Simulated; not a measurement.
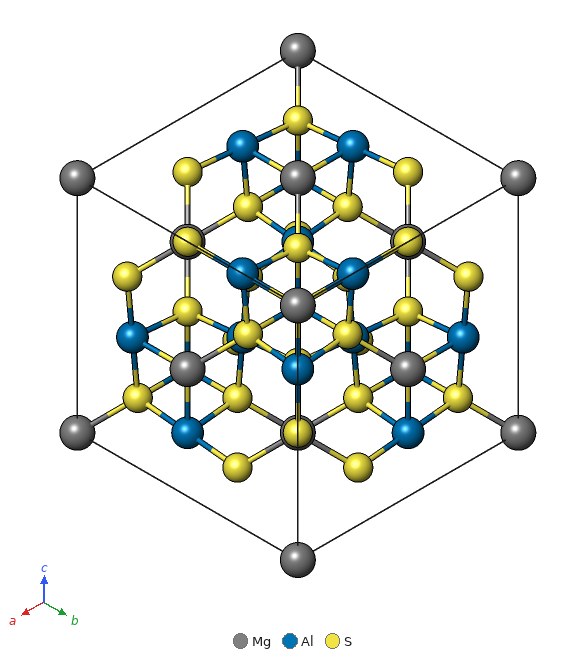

This ball-and-stick model is shown along [111]. Atoms at the boundary of the conventional unit cell (the box) are drawn once for each face, edge or corner they touch.

Lattice: a = 10.177 Å, b = 10.177 Å, c = 10.177 Å, α = 90.00°, β = 90.00°, γ = 90.00°.

Treated as bonds: Al–S up to 2.94 Å, Mg–S up to 3.04 Å (cut-off distances).

The composition is MgAl2S4.

### What kind of lattice is this?

Face-centred cubic.

### What are the neighbours of Mg?

Each Mg has four S in a tetrahedral arrangement at about 2.4 Å.

### How many neighbours does S have, and of what kind?

Three Al and one Mg in a distorted tetrahedral arrangement (about 2.4 Å to Al, 2.4 Å to Mg).

### What extended units do the bonds make?

The bonds build a three-dimensional framework.

The model was built from a structure listed in the Materials Project. Earlier steps of the study may have refined or changed the cell and positions. The program was used for an electronic-structure calculation on it.

Cost: the run behind this (14 atoms in its input) took 11 s of wall time on one thread of Intel Xeon Platinum 8375C (Ice Lake), with a peak memory of 0.58 GiB. The host was shared, so the time is rough. The program was a development build.
